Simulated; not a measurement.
```
Zn In Cu Se
1.0
     0.00000   -5.80422    0.00000
     5.80422    0.00000    0.00000
     0.00000    0.00000   11.59584
Zn In Cu Se
4 2 2 8
Direct
  0.50000 0.00000 0.25000
  0.00000 0.50000 0.75000
  0.00000 0.50000 0.25000
  0.50000 0.00000 0.75000
  0.50000 0.50000 0.00000
  0.00000 0.00000 0.50000
  0.00000 0.00000 0.00000
  0.50000 0.50000 0.50000
  0.76415 0.23585 0.12808
  0.26415 0.73585 0.62808
  0.26415 0.26415 0.37192
  0.76415 0.76415 0.87192
  0.23585 0.76415 0.12808
  0.73585 0.26415 0.62808
  0.73585 0.73585 0.37192
  0.23585 0.23585 0.87192
```

Space group I-42m; the calculation finds a residual pressure of about −3 GPa at this fixed cell. The cell comes from a database of computed structures, not from a measurement.

Computed with an electronic-structure code, DFT PBEsol, scalar-relativistic, plane waves, PAW.

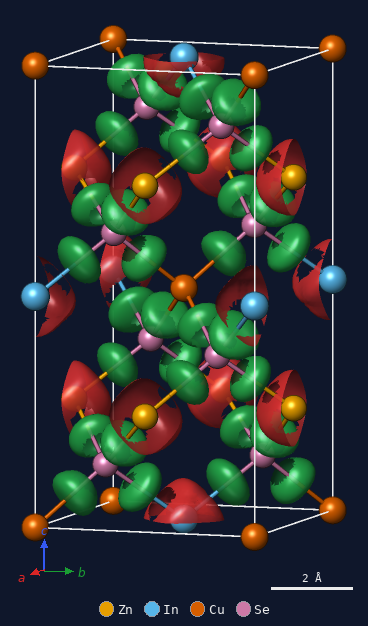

Zn₂InCuSe₄. Bonding charge density, ρ(crystal) − Σ ρ(neutral atoms): green surfaces at +0.04 and red ones at −0.04 e/Å³, in the conventional cell seen slightly off an axis (the regions close to the nuclei are left out). Cores are masked to 0.8 Å (Zn), 0.9 Å (In), 0.9 Å (Cu) and 0.8 Å (Se).

In a PAW calculation such maps are meaningful between the atoms, not at the nuclei.

Q: What does the deformation density say about the bonding?

A: Cu–Se (2.44 Å): Δρ is +0.08 e/Å³ at the midpoint. Se–Zn (2.49 Å): Δρ is +0.08 e/Å³ at the midpoint, with a peak of 0.1 e/Å³ 1.0 Å from Se: covalent bond charge. In–Se (2.63 Å): Δρ is +0.09 e/Å³ at the midpoint, with a peak of 0.1 e/Å³ 1.1 Å from Se: covalent bond charge. Over the whole cell, outside the masked cores, the largest gain, 0.1 e/Å³, lies 1.0 Å from a selenium nucleus and 1.5 Å from a zinc one, and the largest loss lies at the edge of the masked core of Zn. In all about 0.19 e an atom is rearranged against the free atoms. Bader charges: Zn +0.71, In +0.99, Cu +0.34 and Se −0.68 e.

The run took 110 s on 2 threads of Arm Neoverse N1, with other jobs on the host, peak memory 0.67 GiB.
